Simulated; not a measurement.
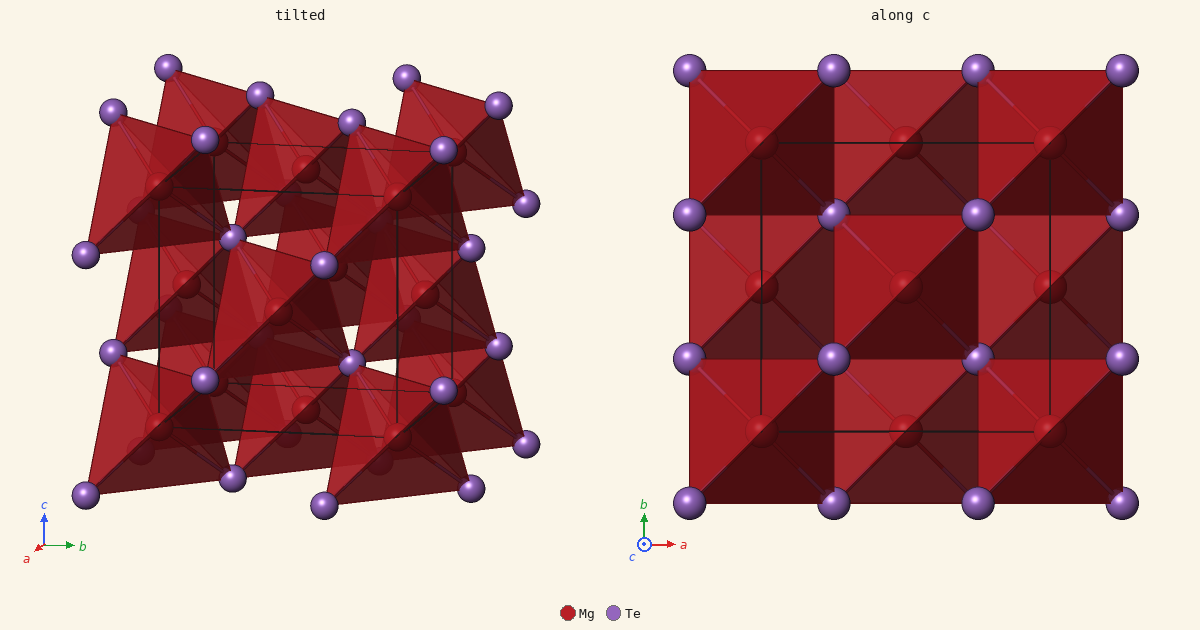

We look at a polyhedral model of the crystal slightly off an axis and along the c axis. The frame is the conventional unit cell; atoms at its boundary are shown with their periodic copies. A few atoms beyond the faces are included.

MgTe, zinc blende (sphalerite type), space group F-43m (No. 216), a = 6.466 Å, b = 6.466 Å, c = 6.466 Å, α = 90.00°, β = 90.00°, γ = 90.00°. It goes back to a structure listed in the Materials Project. Earlier steps of the study may have refined or changed the cell and positions. The program was used for an electronic-structure calculation on it.

This one geometry was computed with an electronic-structure code (DFT, plane waves, PAW) at six levels of theory: LC-wPBE, PBE0, dielectric-dependent PBE0 (fraction 1/eps_inf of PBE), r2SCAN, LDA and HSE06. It was relaxed beforehand with r2SCAN.

Which level gives the highest pressure at this volume, and what does that say about its equilibrium volume?

Highest: PBE0 (-0.1 GPa), dielectric-dependent PBE0 (fraction 1/eps_inf of PBE) (0.1 GPa), r2SCAN (0.0 GPa) and HSE06 (0.0 GPa), which points to the largest equilibrium volume. Lowest, with the smallest volume: LC-wPBE (-1.1 GPa) and LDA (-1.6 GPa). Levels within 0.5 GPa of each other can't be told apart.

How does the band gap change with the level of theory?

LDA: a gap of 2.18 eV, direct; r2SCAN: a gap of 3.10 eV, direct; HSE06: a gap of 3.27 eV, direct; dielectric-dependent PBE0 (fraction 1/eps_inf of PBE): a gap of 3.48 eV, direct; PBE0: a gap of 3.90 eV, direct; LC-wPBE: a gap of 7.76 eV, direct.

Collect the results in a table.

| level | cutoff (eV) | k-mesh of the run's cell | gap (eV) | pressure (GPa) |
| --- | --- | --- | --- | --- |
| LC-wPBE | 420 | 6×6×6 | 7.76 | -1.1 |
| PBE0 | 420 | 6×6×6 | 3.90 | -0.1 |
| dielectric-dependent PBE0 (fraction 1/eps_inf of PBE) | 420 | 6×6×6 | 3.48 | 0.1 |
| r2SCAN | 500 | 8×8×8 | 3.10 | 0.0 |
| LDA | 420 | 8×8×8 | 2.18 | -1.6 |
| HSE06 | 420 | 6×6×6 | 3.27 | 0.0 |

Gaps are taken on the k-mesh, the band path or extra points of each run.

Timing: 6 timed runs behind this (inputs of 2 atoms) needed 3.8 s to 2.2 min of wall time each (median 99 s), on 2 threads of Arm Neoverse N1. For example: LDA single point, 3.8 s; r2SCAN single point, 11 s; LC-wPBE single point, 77 s; PBE0 single point, 2 min; HSE06 single point, 2 min. Launch command: `dft run input.yaml --threads 2 --pin off --max-ram 2211MiB --backend cpu --events-out ev --progress --plain --runs-dir out`. Each time covers all that its run computed. The hosts were shared with other jobs. The program was a development build.
